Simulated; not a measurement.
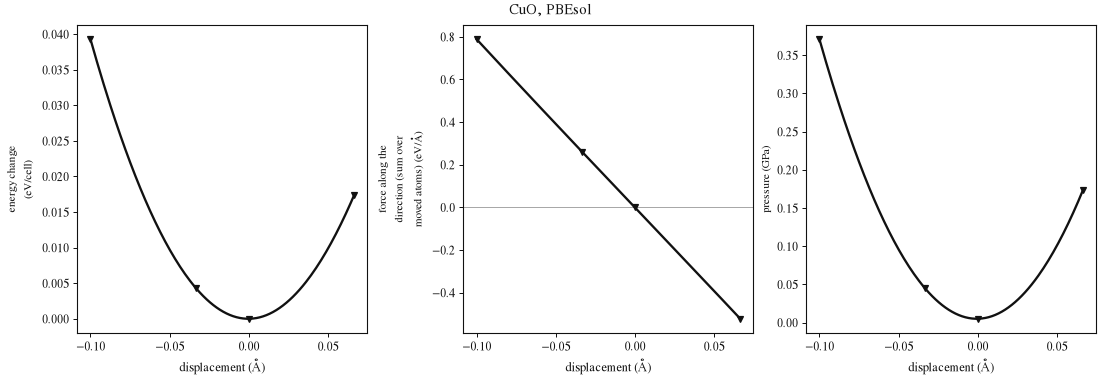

Plotted: energy change, force along the direction (sum over moved atoms) and pressure against displacement for CuO, space group Cccm (No. 66).

Structure:
```yaml
crystal:
  lattice:
    - [2.89402, -0.01546, -0.00397]
    - [0.02381, 2.89393, -0.00395]
    - [0.01035, 0.01024, 5.09239]
  atoms:
    - { symbol: Cu, position: [0.50000, 0.00000, 0.50000] }
    - { symbol: Cu, position: [0.00000, 0.50000, 0.00000] }
    - { symbol: O, position: [0.00026, 0.99974, 0.25000] }
    - { symbol: O, position: [0.99974, 0.00026, 0.75000] }
```

Method: one atom of a crystal moved along a line, all else fixed, by plane-wave density functional theory with PAW datasets, free energies less that of the undisturbed cell, pressure positive in compression; scalar-relativistic. Level: PBEsol, no spin polarisation.

- wave cutoff: 420 eV
- k mesh: 16×16×10
- occupations: Gaussian
- smearing width: 0.15 eV
- k shift: (0, 0, 0) (mesh steps)
- start: relaxed
- moved atom: 3
- direction: (0, 1, 0) (Cartesian unit vector)

**Does the undistorted structure sit at the bottom of the curve?**

Yes: the energy rises on both sides of the starting structure, which is therefore a minimum along this path.

**Read off the course of the force along the direction (sum over moved atoms).**

It falls from 0.79 eV/Å at displacement −0.1000 Å to −0.52 eV/Å at 0.0667 Å, and changes sign near 0.000 Å.

Keep in mind: no spin polarisation, a magnetic state may lie lower.

Time and hardware: 4 of the runs behind this (PBEsol single point; inputs of 4 atoms) took 41 s to 2.1 min of wall time each, on one thread of virtual AMD Turin (Zen 5). Launch command: `dft run input.yaml --threads 1 --pin off --max-ram 2560MiB --backend cpu --events-out ev --progress --plain --runs-dir out`. The hosts were shared, so the times are rough. The program was a development build.
